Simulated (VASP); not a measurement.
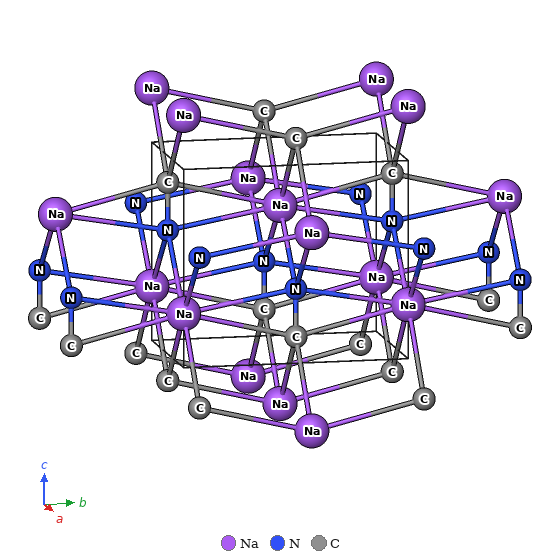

NaCN (space group Pmmn, No. 59). Coordinates: a cell listed in the Materials Project, as set up for an electronic-structure calculation.

Bonds are taken as C–N below 1.3 Å, C–Na below 3.1 Å and N–Na below 3.2 Å; no other contact counts. Atoms with one bond or none are removed and atoms with two bonds are replaced by edges, until no such atom is left.

> What kind of net remains, and which atoms are its nodes?

A binodal (5,8)-connected, three-periodic net: N and C are 5-connected nodes; Na is an 8-connected node, in the ratio 2:1.

> Is the net interpenetrated?

It is a single net, without interpenetration.

> Give the point symbol of each node (shortest cycle at each angle).

N and C: 3²·4⁶·5²; Na: 3²·4¹⁰·5⁸·6⁴·7⁴.

> Give the first five terms of the coordination sequence (nodes one, two, three … edges away).

N and C: 5, 23, 34, 85, 93; Na: 8, 16, 50, 60, 132.

The simplified net, drawn on the atoms' positions. Nodes are coloured by element. Short stubs are edges that leave the cut-out.

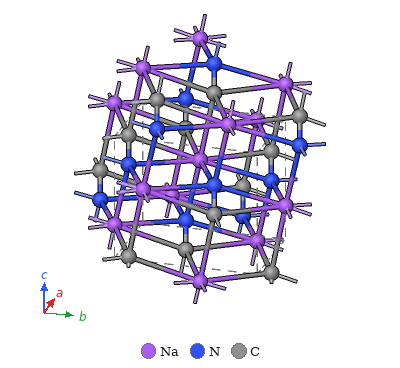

Run time: the PBE single point behind this (6 atoms in its input) took 1.7 min of wall time on one MPI rank of Intel Xeon Platinum 8559C (Emerald Rapids). Command: `mpirun -np 1 vasp_std > vasp.out`. The host was shared with other jobs.
